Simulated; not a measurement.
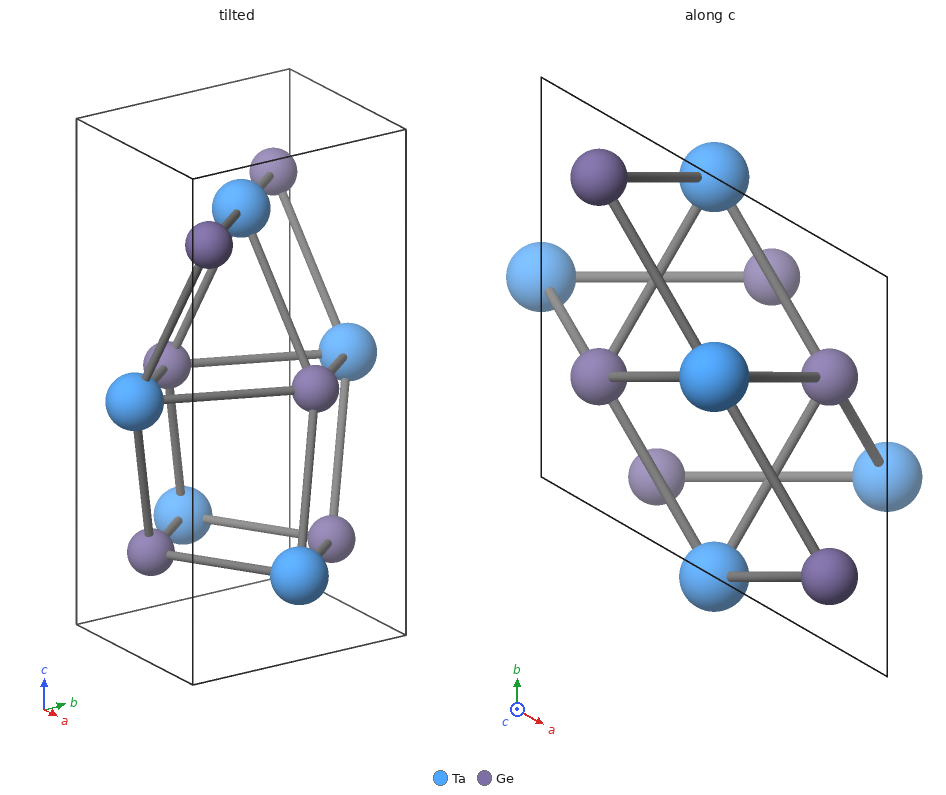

View slightly off an axis and along the c axis, drawn as a ball-and-stick model. Atoms at the boundary of the conventional unit cell (the box) are drawn once for each face, edge or corner they touch.

Bonding distances used: Ge–Ta up to 3.58 Å (cut-off distances).

What composition does the cell have?

Answer. TaGe2. The cell holds 3 Ta, 6 Ge, counting shared atoms by their share.

Which Bravais lattice does it have?

Answer. Primitive hexagonal.

Space group?

Answer. P6_222 (No. 180), with Ta on 3d and Ge on 6j.

Describe the connectivity.

Answer. The bonds build a three-dimensional framework.

Where the cell comes from: a structure as deposited in the Crystallography Open Database, scaled to 97.9 % of the listed volume. No relaxation was applied. An electronic-structure calculation with the program was run on it.

At this level of theory the cell isn't at rest (stretched, at -12 GPa), so its distances can differ from those at equilibrium, the more so the softer the solid.

Timing: the run behind this (9 atoms in its input) took 3.9 min of wall time on one thread of Arm Neoverse V1, with a peak memory of 1.1 GiB. Command: `dft run input.yaml --threads 1 --pin off --max-ram 2560MiB --backend cpu --events-out ev --progress --plain --runs-dir out`. The host was shared, and the program was a development build.
